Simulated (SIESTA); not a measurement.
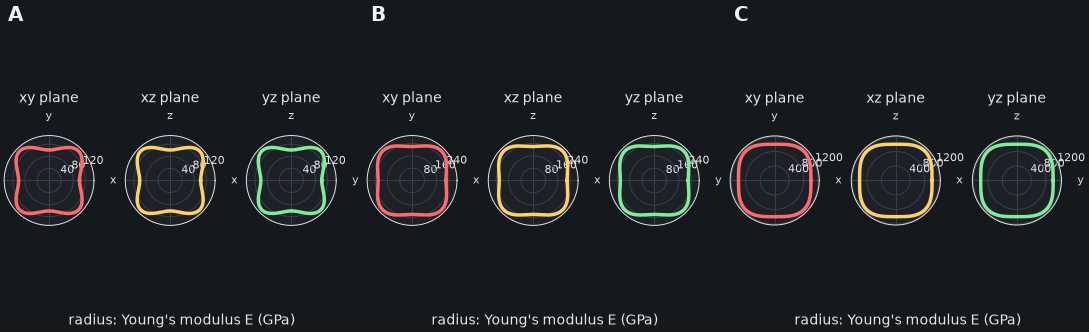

Each panel shows the Young's modulus as a function of direction in the xy, xz and yz planes for one of these solids: BAs, F-43m (No. 216), 14.0 Å³/atom; C, Fd-3m (No. 227), 5.7 Å³/atom; GaP, F-43m (No. 216), 20.3 Å³/atom.

Calculation (SIESTA 5.4.2): DFT in numerical atomic orbitals with pseudopotentials, no spin polarisation; elastic constants in Voigt order on the axes of the given cell. Level: PBEsol.

Which panel belongs to which solid?

A is GaP (E along x, y, z: 101, 101, 101 GPa); B is BAs (E along x, y, z: 220, 220, 220 GPa); C is C (E along x, y, z: 999, 999, 999 GPa).

Cost: 3 timed runs behind this (PBEsol elastic-constant; inputs of 2 atoms) took 15 to 26 min of wall time each, on one thread of Arm Neoverse V2. The hosts were shared with other jobs.
